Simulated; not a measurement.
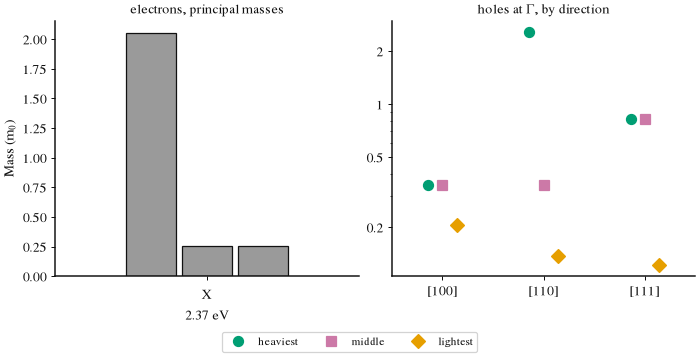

Effective masses at the band extrema of zincblende BeTe, space group F-43m, 2 atoms in the primitive cell, in a cell relaxed beforehand (cubic a = 5.657 Å), in units of the free-electron mass, from finite differences of the levels. Left, the three principal masses of each conduction valley, with its energy above the valence top; right, the masses of the bands that meet at the valence top.

Level of theory: r2SCAN, built-in PAW set, no spin polarisation, no spin-orbit coupling, 8×8×8 k mesh, 500 eV cutoff.

Q: What are the masses of the lowest valley?

A: It lies at X, 2.37 eV above the valence top, with one mass of 2.05 and two of 0.251. Its 3 equivalent valleys give a density-of-states mass N^(2/3) (m1 m2 m3)^(1/3) = 1.05, and averaged over them a conductivity mass 3/(1/m1 + 1/m2 + 1/m3) = 0.355.

Q: How do the hole masses depend on direction?

A: Along [100] 0.348, 0.348 and 0.207; along [110] 2.55, 0.348 and 0.137; along [111] 0.82, 0.82 and 0.123.

Spin-orbit coupling is left out, which matters for Te. The PAW data sets were made with another functional. LDA, GGA and most meta-GGA functionals understate gaps. Without spin-orbit coupling the bands that meet at the top aren't the heavy and light holes of experiment. An understated gap makes light masses too light.

The run behind this (2 atoms in its input) took 4.1 s of wall time on one thread of Intel Xeon Platinum 8488C (Sapphire Rapids), with a peak memory of 0.41 GiB. Launch command: `dft run input.yaml --threads 1 --pin off --max-ram 3072MiB --backend cpu --events-out ev --progress --plain --runs-dir out`. The host was shared, so the time is rough. The program was a development build.
